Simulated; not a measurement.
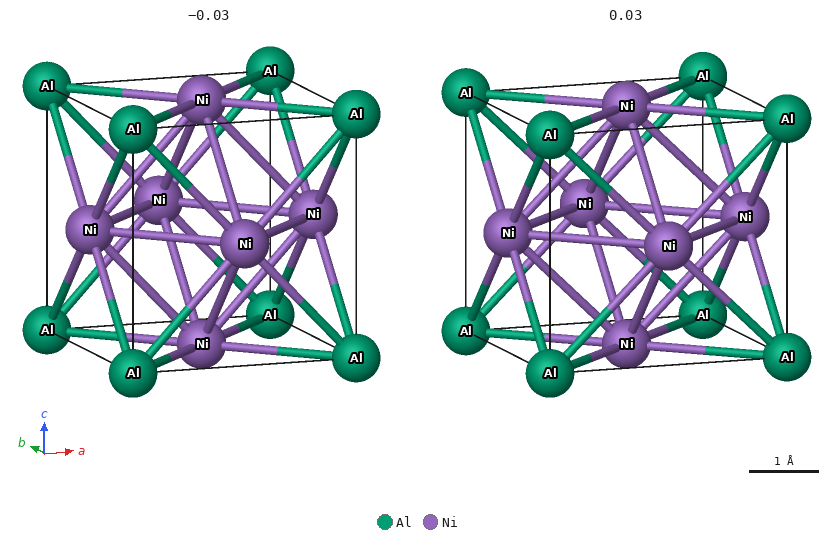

Crystalline AlNi₃ (set up in Pm-3m), under uniaxial strain along a (b, c relaxed, atoms fixed by symmetry), with energies (extrapolated to zero smearing) counted from the relaxed crystal, which is the row at zero. The picture shows the first and the last member. A ball-and-stick model of the cell of the calculation, seen slightly off an axis.

Computed with an electronic-structure code: DFT PBE, scalar-relativistic, plane waves, PAW. Set-up: plane-wave cutoff 420 eV; k-point mesh 14 × 14 × 14; occupations gaussian; smearing width 0.1 eV; collinear spin; force threshold 0.008 eV/Å.

```tsv
strain	energy (meV/atom)	a (Å)	b (Å)
−0.03	4.14	3.460	3.610
−0.02	1.87	3.495	3.595
−0.01	0.46	3.531	3.581
0.0	0.00	3.567	3.567
0.01	0.48	3.602	3.554
0.02	?	?	?
0.03	4.47	3.674	3.529
```

Q: Fill in the missing row.

A: A parabola through three neighbouring rows (0.0, 0.01, 0.03) gives, with Lagrange weights, (−0.3333)(0.00) + (1.0000)(0.48) + (0.3333)(4.47) = 1.97 meV/atom. The calculation gives 1.96 meV/atom (a = 3.638 Å, b = 3.541 Å). The estimate is 0.01 meV/atom too high. From the first member to the last: Al–Ni 2.553 → 2.495 Å, Ni–Ni 2.553 → 2.495 Å, Al–Ni 2.500 → 2.547 Å.

The whole series:

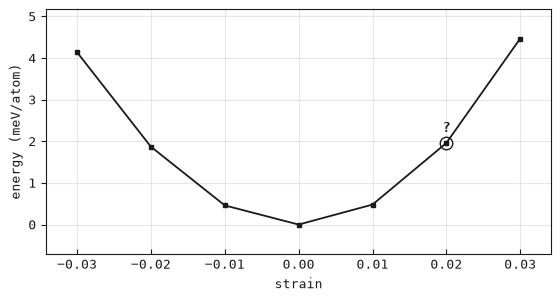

The cells carry a magnetic moment (0.8 to 0.8 μB per cell, summed over the sites, first to last member); only the order that this cell allows was tried.

Wall time of the runs with 4 atoms in the input, where recorded: PBE single point, 21 s; PBE cell relaxation (6 runs), 2.5 to 4.1 min each. They ran on one thread of virtual AMD Turin (Zen 5). Launch command: `dft run input.yaml --threads 1 --pin off --max-ram 2560MiB --backend cpu --events-out ev --progress --plain --runs-dir out`. Each time covers all that its run computed. The hosts were shared with other jobs. The program was a development build.
